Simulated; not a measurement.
# Calculations on WN2

**1. One mode**

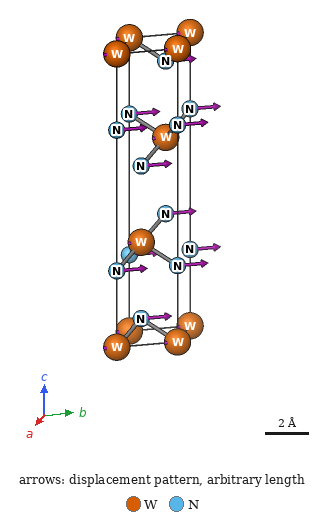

One vibrational mode of a crystal of WN₂ at the zone centre. The purple arrows give the relative displacements of the atoms. A ball-and-stick model of the conventional cell (3 times the calculation's cell), seen slightly off an axis. Lengths and directions refer to the drawn axes.

Theory: DFT PBE+D3(BJ), scalar-relativistic, plane waves, PAW.

Input
```yaml
crystal:
  lattice:
    - [1.5029797155, 0.8677457433, 4.7404327656]
    - [-1.5029797155, 0.8677457433, 4.7404327656]
    - [0.0, -1.7354914867, 4.7404327656]
  atoms:
    - { symbol: W, position: [0.0, 0.0, 0.0] }
    - { symbol: "N", position: [0.2601650515, 0.2601650515, 0.2601650515] }
    - { symbol: "N", position: [0.7398349485, 0.7398349485, 0.7398349485] }
basis:
  ecutwfc: 420
kpoints:
  mp_grid: { grid: [12, 12, 12] }
hamiltonian:
  xc: pbe
  dispersion: d3bj
scf:
  occupations: { method: gaussian, width: 0.01 }
output:
  eigenvalues: true
phonons:
  method: dfpt
  eigenvectors: true
```

Command:
```bash
dft run input.yaml --threads 1 --pin off --max-ram 3072MiB --backend cpu --events-out ev --progress --plain --runs-dir out
```

Frequencies are those without the non-analytic (LO–TO) term.

Give the symmetry, activity and frequency of this mode.

This is the E_u mode (doubly degenerate; one member of the set is drawn) at 338i cm⁻¹, the lowest optical level, infrared-active by symmetry. The N sublattice moves against the W sublattice, along b; the kinetic energy is shared as N 87 %, W 13 %. The frequency is imaginary, so the structure is unstable against this distortion. Freezing in the drawn pattern lowers the space group from R-3m to C2 (No. 5).

**2. Softest mode**

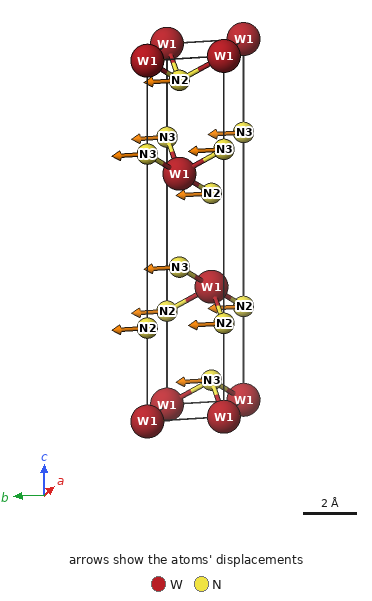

The lowest optical mode of a crystal of WN2 at 0.98 times its rest volume, space group R-3m (No. 166), at the zone centre. The orange arrows give the relative displacements of the atoms. Style: ball-and-stick. Shown: the conventional cell (3 times the calculation's cell), from a free direction. Lengths and directions refer to the drawn axes.

Theory: DFT PBE+D3(BJ), scalar-relativistic, plane waves, PAW.

Input file:
```yaml
crystal:
  lattice:
    - [1.5011862585, 0.8667102905, 4.6567309319]
    - [-1.5011862585, 0.8667102905, 4.6567309319]
    - [0.0, -1.733420581, 4.6567309318]
  atoms:
    - { symbol: W, position: [0.0, 0.0, 0.0] }
    - { symbol: "N", position: [0.2588520883, 0.2588520883, 0.2588520883] }
    - { symbol: "N", position: [0.7411479117, 0.7411479117, 0.7411479117] }
basis:
  ecutwfc: 420
kpoints:
  mp_grid: { grid: [12, 12, 12] }
hamiltonian:
  xc: pbe
  dispersion: d3bj
scf:
  occupations: { method: gaussian, width: 0.01 }
output:
  eigenvalues: true
phonons:
  method: dfpt
  eigenvectors: true
```

Launched with:
```bash
dft run input.yaml --threads 1 --pin off --max-ram 3072MiB --backend cpu --events-out ev --progress --plain --runs-dir out
```

Frequencies are those without the non-analytic (LO–TO) term.

Q: Is this crystal at a minimum with respect to the drawn distortion?

A: No. This is the E_u mode (doubly degenerate; one member of the set is drawn) at 41.7i meV, the lowest optical level, infrared-active by symmetry. The N sublattice moves against the W sublattice, along b; the kinetic energy is shared as N 87 %, W 13 %. The frequency is imaginary, so the structure is unstable against this distortion. Freezing in the drawn pattern lowers the space group from R-3m to C2 (No. 5).

**3. Softest mode**

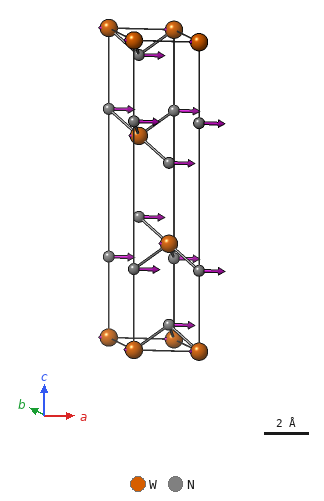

The lowest optical mode of crystalline WN2 at 1.02 times its rest volume, space group R-3m (No. 166), at the zone centre. Displacements are drawn as purple arrows; their common scale and sign are arbitrary. A ball-and-stick model of the conventional cell (3 times the calculation's cell), seen from a free direction. Lengths and directions refer to the drawn axes.

Computed with DFT PBE+D3(BJ), scalar-relativistic, plane waves, PAW. (plane-wave cutoff 420 eV; k-point mesh 12 × 12 × 12; occupations gaussian; smearing width 0.01 eV; no spin polarisation)

Frequencies are those without the non-analytic (LO–TO) term.

Is this crystal at a minimum with respect to the drawn distortion?

Answer. No. This is the E_u mode (doubly degenerate; one member of the set is drawn) at 339i cm⁻¹, the lowest optical level, infrared-active by symmetry. The N sublattice moves against the W sublattice, along a; the kinetic energy is shared as N 87 %, W 13 %. The frequency is imaginary, so the structure is unstable against this distortion. Freezing in the drawn pattern lowers the space group from R-3m to C2 (No. 5).

Timing: 3 timed runs behind this (PBE+D3(BJ) phonon) needed 2.9 to 5.1 min of wall time each, on one thread of Intel Xeon Platinum 8259CL (Skylake/Cascade Lake) or Intel Xeon at 2.5 GHz (Skylake/Cascade Lake). The hosts were shared, and the program was a development build.
